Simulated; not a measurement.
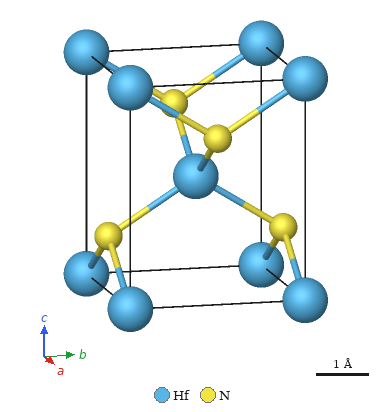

This ball-and-stick model is shown slightly off an axis. The edges of the conventional unit cell are marked. Cell: a = 3.472 Å, b = 3.472 Å, c = 4.357 Å, α = 90.00°, β = 90.00°, γ = 90.00°.

Characterise what is shown.

- Its composition is HfN.
- It belongs to space group I-4m2 (No. 119) and has a body-centred tetragonal lattice.
- Content of the cell: 2 Hf, 2 N (Z = 2).
- The coordination shell of Hf holds four N in a distorted tetrahedral arrangement at about 2.0 Å. Each N atom is coordinated by four Hf in a distorted tetrahedral arrangement at about 2.0 Å. Some metal-metal contacts may not be counted.
- The bonds build a three-dimensional framework.

The model was built from a structure listed in the Materials Project. The cell was then strained or its atoms displaced on purpose. An electronic-structure calculation with the program was run on it.

At this level of theory the run's own cell isn't at rest (compressed, at 26 GPa), so its distances can differ from those at equilibrium, the more so the softer the solid.

Cost: the r2SCAN single point behind this (2 atoms in its input) took 60 s of wall time on one thread of Intel Xeon at 2.5 GHz (Skylake/Cascade Lake), with a peak memory of 0.61 GiB. The host was shared, and the program was a development build.
